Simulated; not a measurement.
Run report: Ru, geometry relaxation (part 2 of 2)

The same run, continued: Ru (slab, 3 atoms in the cell); DFT PBEsol, scalar-relativistic, plane waves, PAW, no spin polarisation; cutoff 420 eV, 12×12×1 k-mesh, Gaussian smearing of 0.1 eV. The structure derives from an entry of the Crystallography Open Database. The input holds or restrains some coordinates. It belongs to a series of runs on one base structure; here: clean slab, lower half held.

Geometry of the input (Å; fractional positions):
```
2.6895  0.0000  0.0000
-1.3448  2.3292  0.0000
0.0000  0.0000  21.2519
Ru 0.3333  0.6667  0.4000
Ru 0.6667  0.3333  0.5000
Ru 0.3333  0.6667  0.6000
```

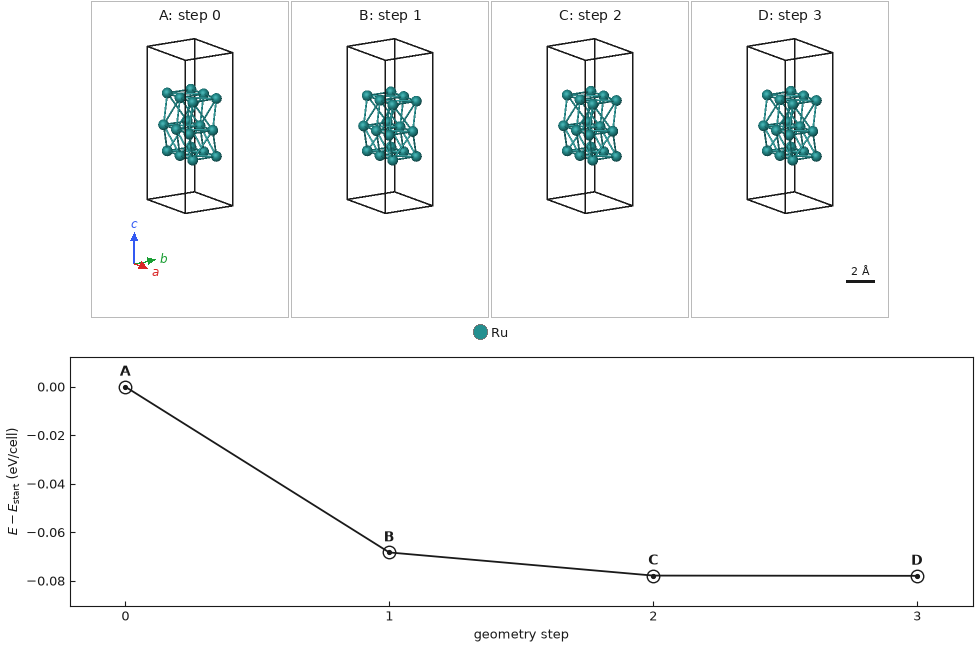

Figure 1. Frames of the restrained relaxation (ball-and-stick view of the 3 × 2 repeat of the cell, with the vacuum cut short, seen slightly off an axis) above the curves, on which the letters mark them (the first geometry is step 0 here and step 1 in the log).

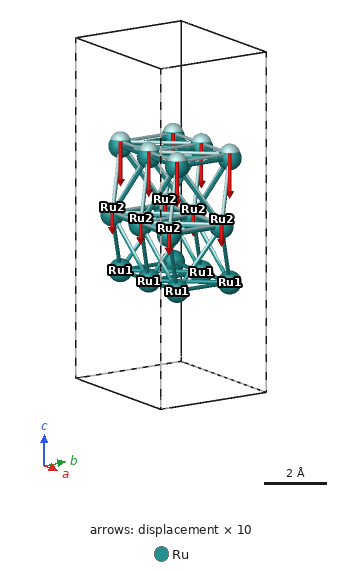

Figure 2. Start (faint) and end (solid) with the displacements as red arrows, magnified 10 times (ball-and-stick view of the 3 × 2 repeat of the cell, with the vacuum cut short, seen slightly off an axis). The largest move is that of Ru3, 0.15 Å. The cell stays as it was. Distances before and after: Ru1–Ru2 2.633 → 2.573 Å. The energy falls by 77.9 meV per cell of the calculation in 3 geometry steps. Largest force component: 1 eV/Å at the start, 0.00066 eV/Å at the end. (Atoms are counted from 1 in the order of the input.)

```
WARN: The input density's exchange-correlation potential varies sharply where the density is thin. Do not read a vacuum level from v_tot or v_xc, or from such a field of the output density. On a cell that repeats whose density bears no net charge and no dipole along the vacuum's axis use v_es (v_loc + v_h of the components); under efield.dipole_correction with no amplitude use v_es + v_field, which holds any external_charges[].barrier, or the levels of the report's work_function block, which leave it out; under a non-zero efield.amplitude the vacuum is tilted and has no level; on a cell that repeats and bears such a dipole with no correction it is tilted too, and efield.dipole_correction with no amplitude gives each side of its ramp a level where efield: is served; in a cell that repeats whose density bears a net charge (total_charge, or a fill off its count) it is curved and has none; of a slab under crystal.periodic whose density bears no net charge use v_es, which has a level on each side, short of where the two are joined; of another it falls or rises all the way out and has none; of a slab beside external_charges read slab_vacuum_level instead, which it has where they leave it neutral. The grid or the basis barely resolves most such structure, and the values can differ between equally converged runs; as a rule a tighter scf.convergence.dr2_threshold does not remove it. Where the density itself ripples (under the LDA too) a higher basis.ecutwfc lessens it. The files hold the spikes' plane waves up to the density's cutoff. Files: v_tot and the like, and their columns of v_z.tsv (output.write_potential); v_xc and the like, and their columns of v_comp_z.tsv (output.write_potential_components); where files of the output density stand in their place, no point of their own thin density is over the threshold below, and this is of outcome.potential() and, of a run that writes arrays (npy), the arrays of these names. Measured: with its Gaussian average of σ = 0.25 Å subtracted twice, the exchange-correlation potential is over 0.1 eV at 9 of the grid points where the equally averaged density (valence and model cores) is under 1e-3 e/Å³, and 0.153 eV at the most among them, at an averaged density of 1.1e-7 e/Å³. See output.write_potential in the manual, Limitations
SCF converged after 6 iterations
Free energy (F): -17447.253076 eV
Harris-Foulkes:  -17447.253076 eV  (|F-HF|=7.43e-8)
Internal energy: -17447.242734 eV  (E = F + TS)
E sigma→0 (E₀):  -17447.247905 eV
Entropy (-TS):   -0.010343 eV (-3.448 meV/atom)
Fermi energy:    3.745102 eV
Dipole field:    D = -0.000245 V/Å  (p = -0.000181 e·Å, saw-weighted, corrected)
Work function:   Φ+ = 5.0869 eV   Φ− = 5.0817 eV
Levels:          The Fermi level and band energies are counted from a zero that moves with the ramp; work functions are not
--- Per-component energies (eV) ---
  E_band       = -1109.146594
  E_kinetic    = 1541.010333
  E_local      = -64801.980858  (includes V_loc(G=0)·N_el)
  E_nonlocal   = 1036.307583
  E_hartree    = 31248.356201
  E_xc         = -565.969961
  E_vxc        = -712.737485  (∫ρ·V_xc dr)
  E_paw        = -10199.049899  (= ΣΔE_a)
  E_vpaw       = -668.465795  (= ΣTr[D̂ρ^β])
  E_aug_tail   = -0.000599  (compensation charges beyond the density's cutoff)
  E_efield     = 0.000000  (sawtooth field / dipole correction)
  E_vefield    = -0.000880  (∫n·V_field dr)
  E_ewald      = 24293.324578
  E_core_change = 0.759888  (= ΣΔE_core)
  E_smearing   = -0.010343  (= −TS)
  E_closure    = -0.000000  (closes the sum)
  Σ components = -17447.253076   (vs F -17447.253076, Δ=0.00e0)
--- Forces (eV/Å), atoms counted from 1 ---
  atom   1  Ru     0.00000000     0.00000000     0.00062814
  atom   2  Ru     0.00000000     0.00000000    -0.00066151
  atom   3  Ru     0.00000000     0.00000000     0.00017184
  max |Σ_I F_I| component: 1.38e-4 eV/Å
--- Band table (eV; the first three rows and the last of 19) ---
  k-point 0: bands = ["-69.7499", "-69.1152", "-69.0972", "-40.0798", "-39.3162", "-39.3162", "-39.1801", "-38.8687", "-38.6715", "-38.6715", "-38.6597", "-38.6597", "-3.8765", "-2.6353", "-2.1577", "0.5237", "0.5237", "0.9852", "0.9852", "1.1428", "1.2852", "1.6739", "1.6739", "2.8898", "2.8898", "3.2543", "4.3182", "4.3182", "4.8490"]
  k-point 1: bands = ["-69.7412", "-69.1076", "-69.0906", "-40.0631", "-39.4007", "-39.3303", "-39.1425", "-38.8853", "-38.7139", "-38.7116", "-38.6843", "-38.6710", "-3.6232", "-2.4271", "-1.9044", "0.2958", "0.5616", "0.7181", "1.0795", "1.0957", "1.4349", "1.6439", "1.8723", "2.7356", "2.8404", "2.9435", "3.7384", "4.2761", "4.8146"]
  k-point 2: bands = ["-69.7175", "-69.0866", "-69.0725", "-40.0182", "-39.5775", "-39.3687", "-39.0940", "-38.9517", "-38.8594", "-38.7979", "-38.7190", "-38.7020", "-2.9676", "-1.9446", "-1.3268", "-0.1292", "-0.0443", "0.7732", "1.2655", "1.2774", "1.3747", "1.7352", "2.0476", "2.4400", "2.6626", "2.8953", "3.6407", "4.1806", "5.0581"]
  k-point 18: bands = ["-69.6023", "-68.9856", "-68.9854", "-39.9768", "-39.9046", "-39.8312", "-39.2248", "-39.2218", "-39.1716", "-39.0534", "-39.0456", "-38.9323", "-1.8569", "-1.1406", "-0.7302", "-0.6414", "-0.5217", "1.0075", "1.3545", "1.3868", "1.4104", "1.4189", "2.5830", "4.1941", "4.2235", "4.3106", "4.9072", "11.3715", "11.4593"]
--- Relaxed structure (4 steps of the walk, 4 accepted, 0 SCFs on fresh bases) ---
  F+E_penalty+E_count = -17447.25307625 eV   max|allowed force component| = 6.615e-4 eV/Å
  atoms:
    - { symbol: Ru, position: [0.33333333333333326, 0.6666666666666666, 0.3999638442] }
    - { symbol: Ru, position: [0.6666666666666665, 0.3333333333333333, 0.4964843485711079] }
    - { symbol: Ru, position: [0.33333333333333326, 0.6666666666666666, 0.5930019695725101] }
```

Trajectory as extended XYZ (Å, eV, eV/Å), 4 frames, from step=1 to step=4:
```
3
Lattice="2.6895 0.0000 0.0000 -1.3448 2.3292 0.0000 0.0000 0.0000 21.2519" Properties=species:S:1:pos:R:3:forces:R:3 step=1 energy=-17447.17513
Ru    0.0000    1.5528    8.5000    0.0000   0.0000   1.0000
Ru    1.3448    0.7764   10.6260    0.0000   0.0000  -0.0002
Ru    0.0000    1.5528   12.7519    0.0000   0.0000  -1.0010
3
Lattice="2.6895 0.0000 0.0000 -1.3448 2.3292 0.0000 0.0000 0.0000 21.2519" Properties=species:S:1:pos:R:3:forces:R:3 step=2 energy=-17447.24343
Ru    0.0000    1.5528    8.5000    0.0000   0.0000  -0.2363
Ru    1.3448    0.7764   10.5387    0.0000   0.0000  -0.2552
Ru    0.0000    1.5528   12.5560    0.0000   0.0000   0.4900
3
Lattice="2.6895 0.0000 0.0000 -1.3448 2.3292 0.0000 0.0000 0.0000 21.2519" Properties=species:S:1:pos:R:3:forces:R:3 step=3 energy=-17447.25297
Ru    0.0000    1.5528    8.5000    0.0000   0.0000   0.0157
Ru    1.3448    0.7764   10.5530    0.0000   0.0000  -0.0617
Ru    0.0000    1.5528   12.6004    0.0000   0.0000   0.0456
3
Lattice="2.6895 0.0000 0.0000 -1.3448 2.3292 0.0000 0.0000 0.0000 21.2519" Properties=species:S:1:pos:R:3:forces:R:3 step=4 energy=-17447.25308
Ru    0.0000    1.5528    8.5000    0.0000   0.0000   0.0006
Ru    1.3448    0.7764   10.5512    0.0000   0.0000  -0.0007
Ru    0.0000    1.5528   12.6024    0.0000   0.0000   0.0002
```

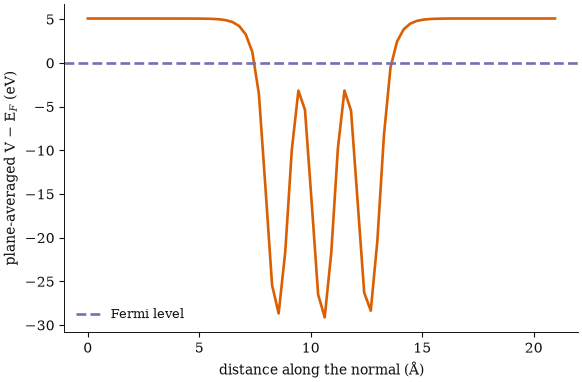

Figure 3. Plane average of the electrostatic potential energy of an electron across the cell, from the Fermi level. The vacuum level lies 5.09 eV above the Fermi level.

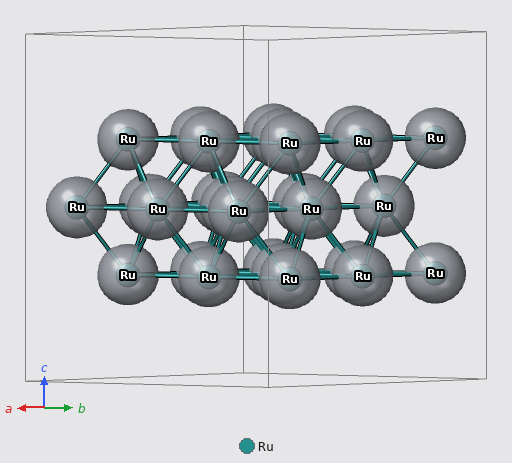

Figure 4. Isosurface of the valence pseudo-density at 1 e/Å³ (grey), seen at an oblique angle. Sticks mark near contacts. At this value the density breaks into separate islands; it holds about 75 % of the electrons treated as valence (semicore included). It is pinched off along the Ru–Ru (2.57 Å) and Ru–Ru (2.69 Å) contacts. On the grid the lowest density along these lines, outside the cores, is 0.5 e/Å³ (Ru–Ru, 2.57 Å) and 0.4 e/Å³ (Ru–Ru, 2.69 Å). The fields are those of the smooth PAW valence density.

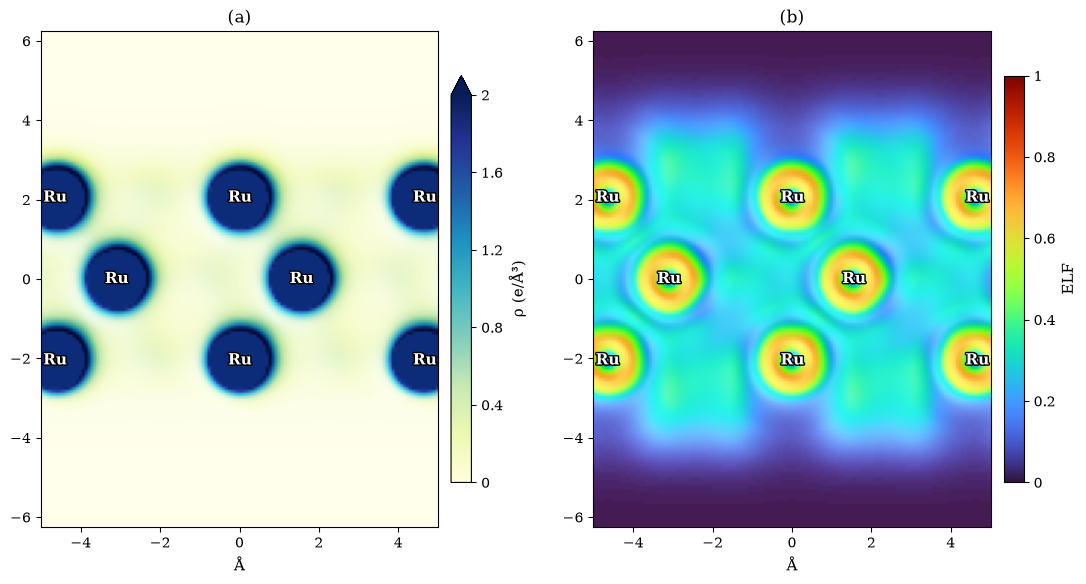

Figure 5. (a) valence pseudo-density; (b) ELF on the (110) plane of the calculation cell, a cut from vacuum to vacuum. Atoms in the plane: Ru. Ru–Ru (2.57 Å): ρ is about 0.5 e/Å³ halfway; the ELF is about 0.35 at the midpoint (nearly free electrons, as in a simple metal). The density dies away to nearly zero in the vacuum. The strong features right at Ru lie inside the PAW spheres (semicore, d or f shells) and say nothing about bonding.

Run time: a run of the PBEsol relaxation behind this (3 atoms in its input) needed 42 s (wall time) on one thread of AMD EPYC 7R43 (Zen 3), with a peak memory of 0.42 GiB. The command was `dft run input.yaml --threads 1 --pin off --max-ram 2560MiB --backend cpu --events-out ev --progress --plain --runs-dir out`. The host was shared with other jobs. The program was a development build.
